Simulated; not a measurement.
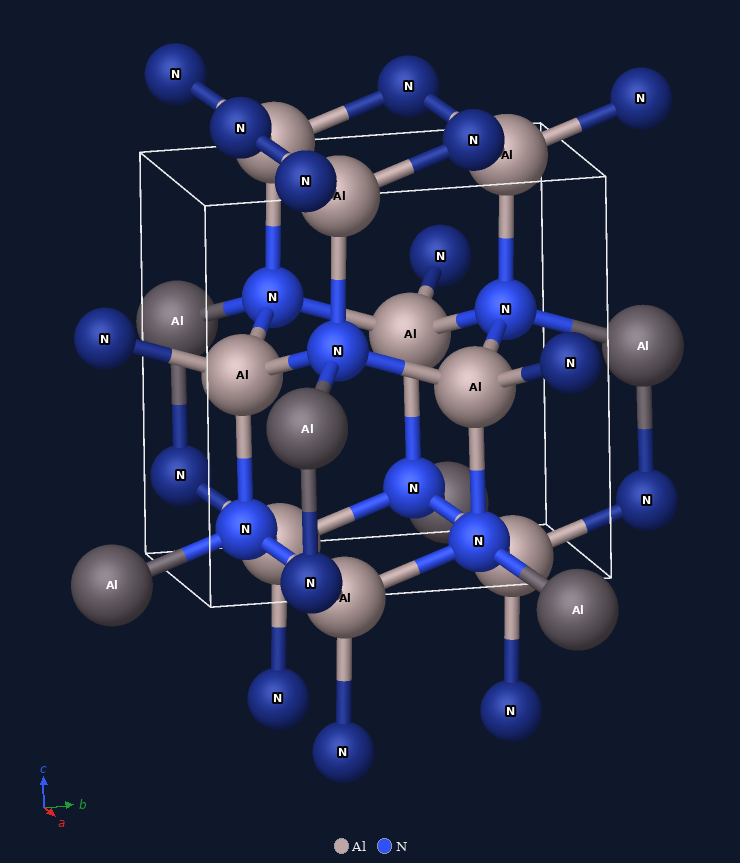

Structure drawing (ball-and-stick), viewed slightly off an axis. The box is the conventional unit cell; atoms on or close to its faces, edges and corners are drawn wherever they repeat. Atoms just outside the outline that bond to atoms inside are added, in fainter colours.

Cell parameters: a = 2.97 Å, b = 5.46 Å, c = 5.35 Å, α = 90.00°, β = 92.77°, γ = 90.00°.

Treated as bonds: Al–N up to 2.24 Å (cut-off distances).

Formula?

Answer. AlN. The cell holds 4 Al, 4 N, counting shared atoms by their share.

Give the crystal system and centring.

Answer. Base-centred monoclinic.

Give the space group.

Answer. Cc (No. 9), with Al on 4a and N on 4a.

To which atoms is each Al bonded?

Answer. Four N in a distorted tetrahedral arrangement at about 1.8 to 2.1 Å.

What are the neighbours of N?

Answer. Each N has four Al in a distorted tetrahedral arrangement at about 1.8 to 2.1 Å.

Describe the bonded network.

Answer. The bonds build a three-dimensional framework.

The starting point was a structure as deposited in the Crystallography Open Database. The cell was then strained or its atoms displaced on purpose. An electronic-structure calculation with the program was run on it.

At this level of theory the cell isn't at rest (force components up to 1.7 eV/Å), so its distances can differ from those at equilibrium, the more so the softer the solid.

The PBE single point behind this (4 atoms in its input) took 4.2 s of wall time on one thread (processor not recorded). The program was a development build.
